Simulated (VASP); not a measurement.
Consider Zn$_{3}$CdSe$_{4}$.

```
CELL_PARAMETERS angstrom
5.84873 -5.84873 0.00000
0.00000 5.84873 -5.84873
5.84873 5.84873 5.84873
ATOMIC_POSITIONS crystal
Zn 0.66124 0.83062 0.32958
Zn 0.32790 0.16395 0.66291
Zn 0.99457 0.49729 0.99625
Zn 0.16938 0.33876 0.32958
Zn 0.83605 0.67210 0.66291
Zn 0.50271 0.00543 0.99625
Zn 0.16938 0.83062 0.32958
Zn 0.83605 0.16395 0.66291
Zn 0.50271 0.49729 0.99625
Cd 0.00000 0.00000 0.00888
Cd 0.66667 0.33333 0.34222
Cd 0.33333 0.66667 0.67555
Se 0.49475 0.98950 0.24329
Se 0.16142 0.32283 0.57663
Se 0.82808 0.65617 0.90996
Se 0.49475 0.50525 0.24329
Se 0.16142 0.83858 0.57663
Se 0.82808 0.17192 0.90996
Se 0.01050 0.50525 0.24329
Se 0.67717 0.83858 0.57663
Se 0.34383 0.17192 0.90996
Se 0.00000 0.00000 0.26680
Se 0.66667 0.33333 0.60013
Se 0.33333 0.66667 0.93346
```

Space group R3m; a cell that goes back to a database of computed crystals (as listed there, or changed since), not necessarily the ambient phase.

Level of theory: VASP 6.6.1, Kohn-Sham DFT of a periodic cell, PBE, VASP PAW PBE potentials, recommended.

**Predict the valence pseudo-density and electron localisation function between the atoms.**

Zn–Se (2.51 Å): the density is about 0.42 e/Å³ at the midpoint; the ELF is about 0.60 at the midpoint.
Cd–Se (2.61 Å): ρ at the midpoint is about 0.4 e/Å³; the ELF is about 0.45 at the midpoint.

**Does the calculation give a band gap?**

It is gapped, with a Kohn–Sham gap of 0.92 eV at the computed k-points (the band edges may lie off the mesh, which would make the gap smaller).

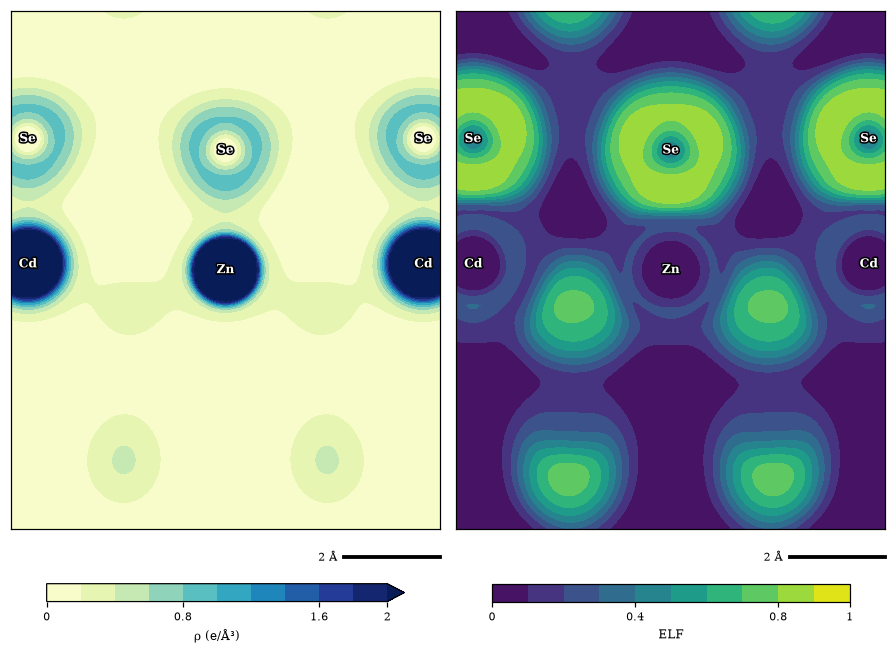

Computed valence pseudo-density and electron localisation function on the (100) plane of the conventional cell, in this order. 

Timing: the PBE single point behind this (8 atoms in its input) needed 10 min on one MPI rank of Intel Xeon Platinum 8175M (Skylake/Cascade Lake). Command: `mpirun -np 1 vasp_std > vasp.out`. The host was shared with other jobs.
